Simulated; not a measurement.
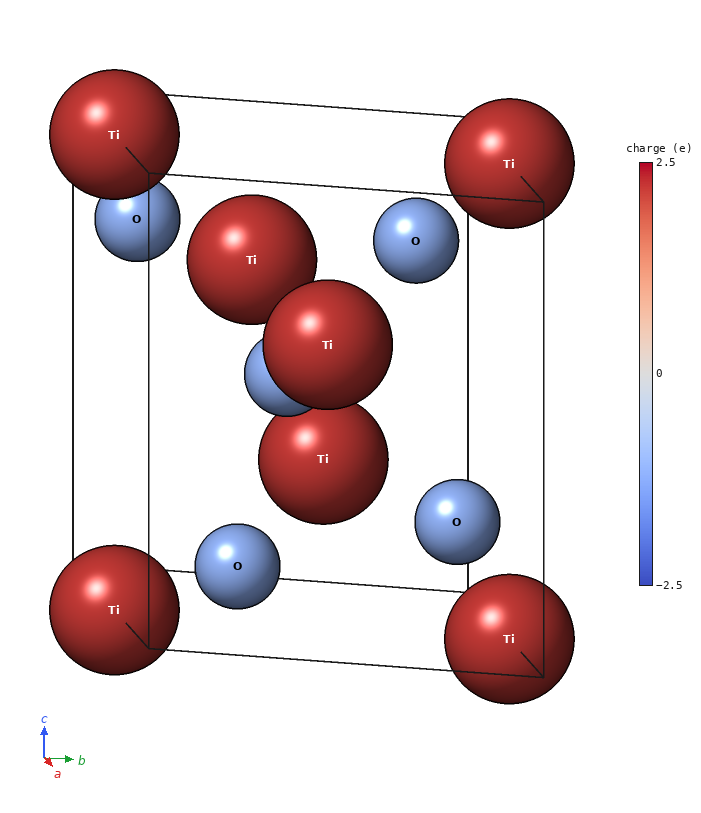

A spheres-only rendering, viewed slightly off an axis. The wireframe shows the simulation cell. The atoms of this TiO2 cell are coloured by their Bader charge.

Level of theory and settings: DFT, PAW plane waves, PBE, plane-wave cutoff 420 eV, a 6×6×4 sampling of the Brillouin zone, Fermi-Dirac smearing of 0.1 eV, no spin polarisation.

Question: Describe the charge distribution among the elements.

Answer: Most positive: Ti; most negative: O. Charges: about Ti +2.2 e; O -1.1 e.

Where the cell comes from: an entry, possibly a prediction, of the Crystallography Open Database, scaled to 101.8 % of the listed volume. No relaxation was applied. A calculation with the program used it as input.

At this level of theory the cell isn't at rest (forces up to 2.0 eV/Å), so its distances can differ from those at equilibrium, the more so the softer the solid.

Time and hardware: the run behind this (9 atoms in its input) took 1.9 min (wall time) on one thread (processor not recorded). The program was a development build.
